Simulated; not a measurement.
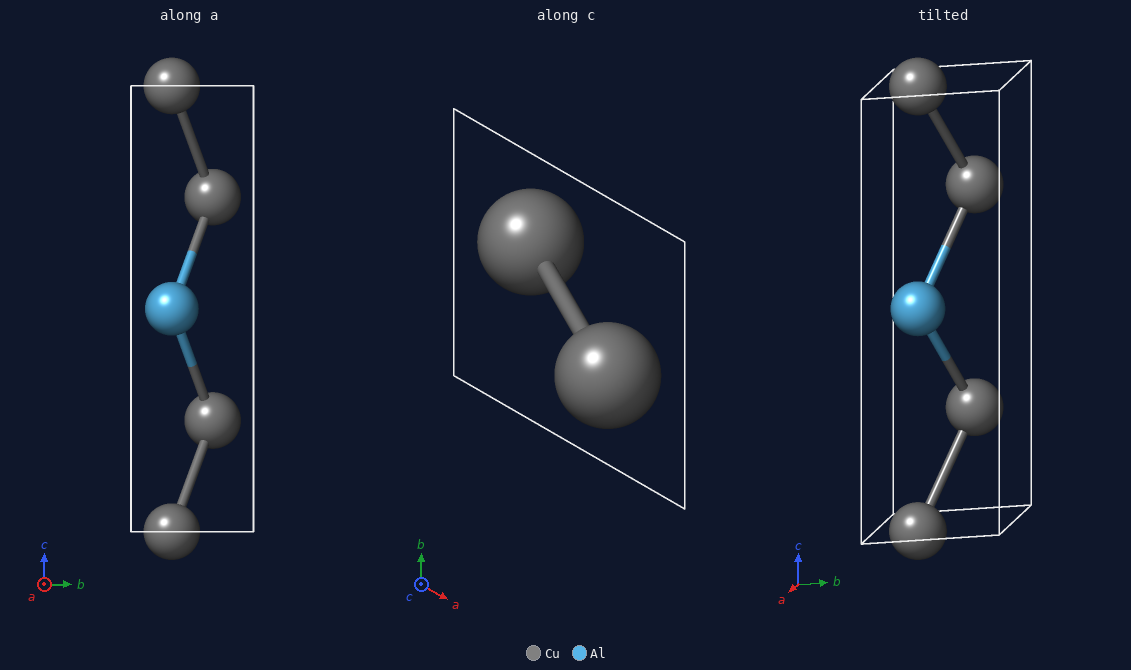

Ball-and-stick representation of a periodic structure, projected along the a axis, along the c axis and slightly off an axis. The conventional unit cell is outlined; an atom on or near a face, edge or corner is repeated at each equivalent position. Cell: a = 2.810 Å, b = 2.810 Å, c = 8.857 Å, α = 90.00°, β = 90.00°, γ = 120.00°.

Summary of the structure:

Its composition is AlCu$_{3}$. Its lattice is primitive hexagonal, its space group P-6m2 (No. 187). The cell has 4 atoms, namely 1 Al, 3 Cu. The neighbours of Al are six Cu and six Al in an anticuboctahedral arrangement (about 2.7 Å to Cu, 2.8 Å to Al). Cu takes two kinds of site: 1e with twelve Cu in an anticuboctahedral arrangement at about 2.7 to 2.8 Å; 2h with nine Cu and three Al in an anticuboctahedral arrangement (about 2.7 to 2.8 Å to Cu, 2.7 Å to Al). The bonds build a three-dimensional framework.

Origin of the cell: a structure listed in the Materials Project, with elements exchanged, so it need not be a known form of the compound. The cell was then strained or its atoms displaced on purpose. The program was used for an electronic-structure calculation on it.

At this level of theory the cell isn't at rest (stretched, at -14 GPa), so its distances can differ from those at equilibrium, the more so the softer the solid.

Run time: the PBE single point behind this (4 atoms in its input) took 40 s on one thread (processor not recorded). The command was `dft run input.yaml --threads 1 --pin off --max-ram 1331MiB --backend cpu --events-out ev --progress --plain --runs-dir out`. The program was a development build.
